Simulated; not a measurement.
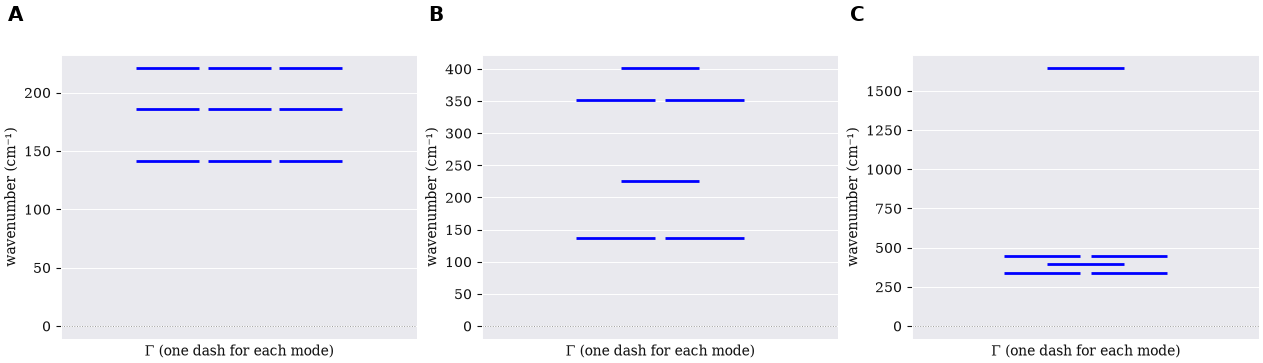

Each panel shows the zone-centre optical phonon frequencies (the three acoustic modes are left out) for one of these solids: HfRh₃, Pm-3m (No. 221), 14.5 Å³/atom; Y₂C, R-3m (No. 166), 22.3 Å³/atom; YC₂, I4/mmm (No. 139), 13.5 Å³/atom.

How it was computed, with an electronic-structure code: harmonic phonon frequencies at the zone centre with atoms at rest in the given cell, without the long-range term of polar modes, the three translations left out, imaginary frequencies are negative; plane waves with PAW datasets, Γ-centred k mesh. Level: PBEsol, no spin polarisation.

Question: Match the panels to the solids.

Answer: A is HfRh₃ (modes from 141.5 to 220.9 cm⁻¹); B is Y₂C (modes from 136.9 to 401.1 cm⁻¹); C is YC₂ (modes from 338.3 to 1644.8 cm⁻¹).

For HfRh₃, limits of the calculation: metal sensitive to the k mesh.

For Y₂C, limits of the calculation: a known weakness of the program can leave such a cell on a higher state; metal sensitive to the k mesh.

For YC₂, limits of the calculation: metal sensitive to the k mesh.

Cost: 3 timed runs behind this (PBEsol phonon) took 2.9 to 14 min of wall time each, on one thread of Arm Neoverse V1 or Arm Neoverse V2. Launch command: `dft run input.yaml --threads 1 --pin off --max-ram 3072MiB --backend cpu --events-out ev --progress --plain --runs-dir out`. The hosts were shared, so the times are rough. The program was a development build.
